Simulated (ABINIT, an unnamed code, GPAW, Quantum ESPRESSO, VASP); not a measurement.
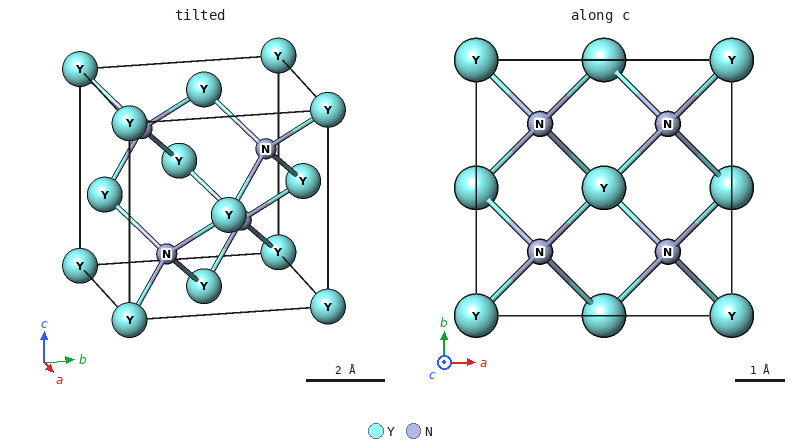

YN, zinc blende type, space group F-43m (No. 216), a = 5.296 Å, b = 5.296 Å, c = 5.296 Å, α = 90.00°, β = 90.00°, γ = 90.00° (18.57 Å³/atom). Crystal structure, ball-and-stick style, seen slightly off an axis and along the c axis. The conventional unit cell is outlined; an atom on or near a face, edge or corner is repeated at each equivalent position. The cell is a structure listed in the Materials Project. It needn't be the stable form of this composition.

The cell was scaled uniformly, at fixed shape and fractional positions, in six programs or potential sets. Alike in all runs: functional PBE; k mesh 9 × 9 × 9 on the run's cell of 2 atoms; occupations fermi-dirac, width 0.05 eV; no spin polarisation; no spin-orbit coupling.

Energies from the unnamed code (unnamed-code PAW soft_1):

```tsv
volume (Å³/atom)	E − E(lowest point) (meV/atom)
17.453	17.38
17.825	5.68
18.196	0.09
18.567	0.00
18.939	4.91
19.310	14.39
19.681	27.97
```

### What equilibrium volume and bulk modulus do these points give?

V0 = 18.39 Å³/atom (a0 = 5.279 Å), B0 = 112 GPa and B0′ = 3.8. V0 lies 1.0 % below the volume of the cell as given.

The same fit in all programs:

| program | V0 (Å³/atom) | a0 (Å) | B0 (GPa) | B0′ |
| --- | --- | --- | --- | --- |
| unnamed code (unnamed-code PAW soft_1) | 18.39 | 5.279 | 112 | 3.8 |
| Quantum ESPRESSO (SSSP 1.3 efficiency) | 18.37 | 5.277 | 112 | 3.9 |
| VASP (PBE potentials, release 64 Y_sv, N) | 18.37 | 5.277 | 112 | 3.9 |
| ABINIT (JTH PAW PBE v2.0) | 18.38 | 5.278 | 112 | 4.0 |
| unnamed-code LAPW (all-electron) | ? | ? | ? | ? |
| GPAW (PAW data 1.2.1) | 18.30 | 5.271 | 113 | 4.0 |

### What does unnamed-code LAPW (all-electron) give?

V0 = 18.39 Å³/atom, a0 = 5.279 Å, B0 = 112 GPa and B0′ = 3.9. The other rows span 18.30 to 18.39 Å³/atom and 112 to 113 GPa.

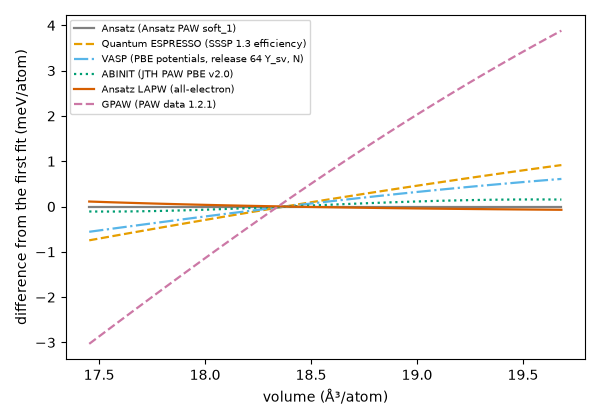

Each fitted curve, counted from its own minimum, less that of the unnamed code (unnamed-code PAW soft_1). With one functional throughout, the spread comes from potentials, basis sets and numerical settings; B0′ is uncertain by a few tenths over so narrow a range.

Wall-clock times with 2 atoms in the input: PBE equation of state in the unnamed code (2 runs), 7.8 s to 1.9 min each on one thread. Each time covers all that its run computed. The hosts were shared with other jobs. The unnamed code was a development build. The version of Quantum ESPRESSO was 7.5.
